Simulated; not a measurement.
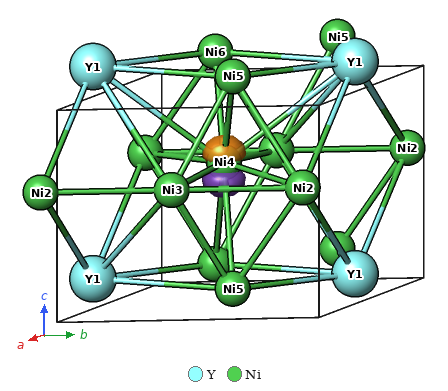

YNi$_{5}$: one atom of the 6-atom cell (and its periodic copies) was moved a little. Density after less density before, orange at +5 and purple at −5 e/Å³, seen slightly off an axis; cell a = 4.88 Å, b = 4.88 Å, c = 3.98 Å, α = 90.00°, β = 90.00°, γ = 120.00°. The lobes lie largely inside the PAW sphere, where the density is a smoothed one.

Space group P6/mmm; the calculation finds a residual pressure of about −7 GPa at this fixed cell; spin-polarised. Net moment 1.5 μB in the 6-atom cell of the calculation; other magnetic orders weren't tried.

Computed with an electronic-structure code, DFT PBEsol, scalar-relativistic, plane waves, PAW.

Which atom moved, and which way?

Answer. Ni4 moved towards the orange lobe, upwards in the picture. In the run the shift was 0.15 Å along [0 0 1] in the axes of the cell drawn.

How much does the computed force on the atom change?

Answer. The force on it changes by 1.30 eV/Å along the move, against it: a stiffness of about 8.7 eV/Å² for this sublattice shift.

Of two timed runs behind this (inputs of 6 atoms), the shorter took 50 s of wall time and the longer 2.6 min, on 2 threads of Arm Neoverse V2. The hosts were shared, so the times are rough. The program was a development build.
